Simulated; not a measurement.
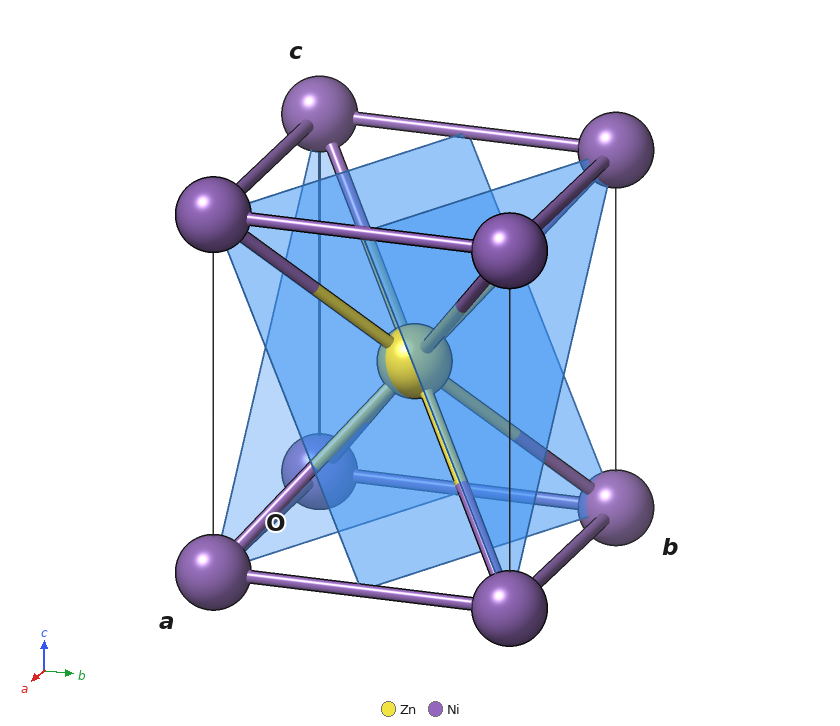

For ZnNi, the geometry relaxed with DFT LDA, scalar-relativistic, plane waves, PAW: every member of one family of equally spaced planes, hx + ky + lz = a whole number, that cuts the unit cell is shaded (one member passes through the origin O, touching the cell only at an edge or corner). All values are computed from the atomic coordinates in the standard setting (tolerance 0.002 Å).

a = 2.635 Å, b = 2.635 Å, c = 3.183 Å, α = 90.00°, β = 90.00°, γ = 90.00°.

Question: Which (hkl) family is drawn?

Answer: (1 2 1); the opposite sign names the same planes. The member next to the origin meets the axes a at 1, b at 1/2, c at 1.

Question: What is the spacing?

Answer: d = 1.105 Å.

Question: Which atoms of the cell lie in these planes (within 0.03 Å)?

Answer: The Zn atom, the Ni atom.

Question: The space group is P4/mmm (No. 123). How many reflections hkl are equivalent to this one (itself included), and does it occur?

Answer: 16 reflections are equivalent in the Laue class 4/mmm. The space group allows the reflection.

The LDA cell relaxation behind this (2 atoms in its input) took 60 s of wall time on one thread (processor not recorded). The program was a development build.
